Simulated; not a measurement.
System: bcc Au, space group Im-3m, 1 atom in the primitive cell.

```xyz
1
Lattice="-1.6573 1.6573 1.6573 1.6573 -1.6573 1.6573 1.6573 1.6573 -1.6573" Properties=species:S:1:pos:R:3 pbc="T T T"
Au    0.0000    0.0000    0.0000
```

PBEsol, all-electron LAPW, no spin polarisation, no spin-orbit coupling, 8×8×8 k mesh, Fermi-Dirac smearing of 0.05 eV.

What will the band structure look like? The path is Γ–H–N–Γ–P–H.

A metal: 1 band crosses the Fermi level along this path. Bands cross the Fermi level on Γ–H, H–N and Γ–P, and not on N–Γ and P–H. At H the nearest levels lie 1.91 eV below and 6.00 eV above the Fermi level.

Spin-orbit coupling is left out, which matters for Au. The k mesh is thin for a metal, so its Fermi level is uncertain by some hundredths of an eV. The cell is at −9 GPa in this functional. This isn't the form of Au at room conditions, which is fcc. Bands are joined in order of energy, so crossings between the computed points show as kinks or gaps.

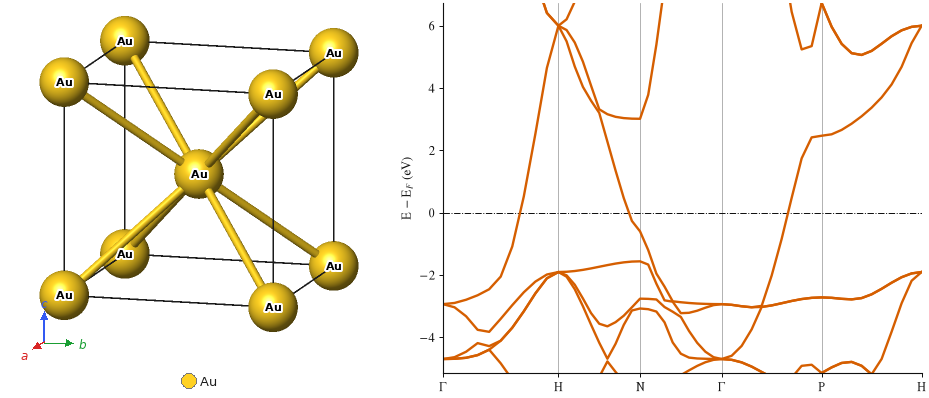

Band structure, beside the structure. Energies are counted from the Fermi level.

Time and hardware: the PBEsol band structure behind this took 7.6 s (wall time) on one thread of Arm Neoverse V1, with a peak memory of 0.24 GiB. Command: `dft run input.yaml --threads 1 --pin off --max-ram 3072MiB --backend cpu --events-out ev --progress --plain --runs-dir out`. The host was shared, so the time is rough. The program was a development build.
